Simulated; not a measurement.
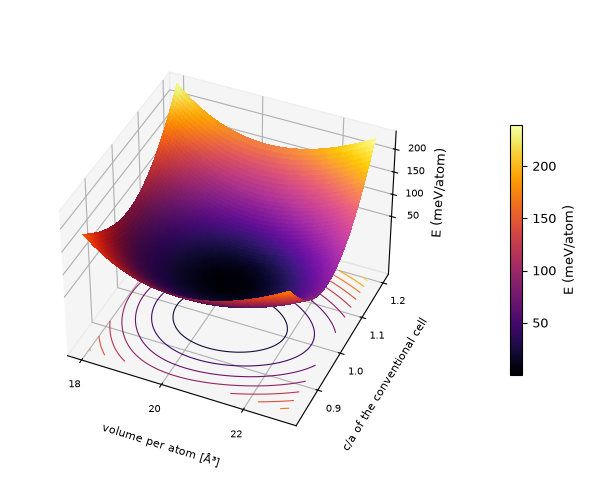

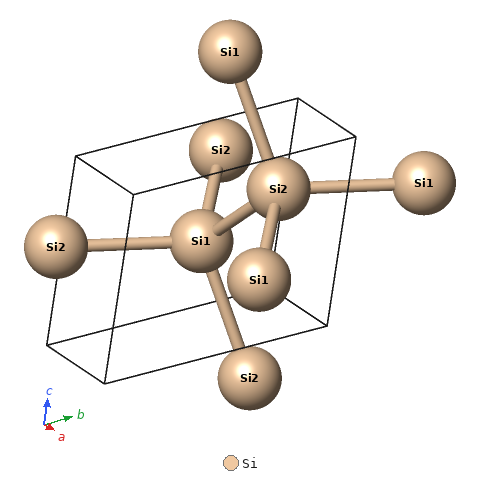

Energy landscape of Si (Fd-3m, No. 227; 2 atoms in the cell). 
- The energy is mapped over volume and the cell's shape.
- First axis: volume per atom. Second axis: c/a of the conventional cell.
- Nothing is relaxed (symmetry fixes all fractional coordinates).
- The grid has 11 × 11 points.
- Points are written as (first, second).
- All energies are given in meV/atom relative to the lowest grid point.
- The band gap closes in part of the range.
- Theory: DFT PBE, scalar-relativistic, plane waves, PAW. Settings: cutoff 420 eV, k-mesh 10×10×10, gaussian smearing 0.05 eV, no spin polarisation.

The picture shows a relief with its contours projected below. Between grid points the surface is interpolated. The second picture is the structure at the lowest point

> Describe this landscape.

The lowest grid point is at (20.46 Å³, 1.000). It is the only kind of minimum in the scanned range. The highest grid point, (18.00 Å³, 1.200), lies 239 meV/atom above the lowest. Round the minimum the two coordinates are nearly uncoupled.

Grid values (meV/atom):

| c/a of the conventional cell ↓, volume per atom → | 18.00 | 18.49 | 18.98 | 19.47 | 19.96 | 20.46 | 20.95 | 21.44 | 21.93 | 22.42 | 22.91 |
| --- | --- | --- | --- | --- | --- | --- | --- | --- | --- | --- | --- |
| 1.200 | 239 | 205 | 182 | 167 | 160 | 159 | 165 | 176 | 191 | 210 | 233 |
| 1.157 | 188 | 152 | 127 | 110 | 101 | 100 | 104 | 114 | 129 | 148 | 171 |
| 1.115 | 149 | 112 | 84 | 67 | 57 | 55 | 58 | 68 | 82 | 101 | 124 |
| 1.075 | 123 | 84 | 56 | 37 | 26 | 23 | 27 | 36 | 50 | 69 | 91 |
| 1.037 | 107 | 68 | 39 | 20 | 9 | 6 | 9 | 18 | 32 | 50 | 72 |
| 1.000 | 102 | 63 | 34 | 14 | 3 | 0 | 3 | 12 | 26 | 44 | 66 |
| 0.964 | 107 | 67 | 39 | 19 | 9 | 5 | 8 | 17 | 31 | 50 | 72 |
| 0.930 | 119 | 80 | 52 | 33 | 23 | 20 | 23 | 33 | 47 | 65 | 88 |
| 0.897 | 135 | 98 | 71 | 54 | 45 | 42 | 47 | 56 | 71 | 90 | 113 |
| 0.865 | 156 | 120 | 95 | 80 | 72 | 71 | 76 | 87 | 103 | 122 | 146 |
| 0.834 | 178 | 145 | 122 | 108 | 102 | 103 | 110 | 122 | 139 | 160 | 184 |

The whole map (121 points run) took 2.7 min on 1 thread of Intel(R) Xeon(R) Platinum 8488C (Sapphire Rapids) (shared host).
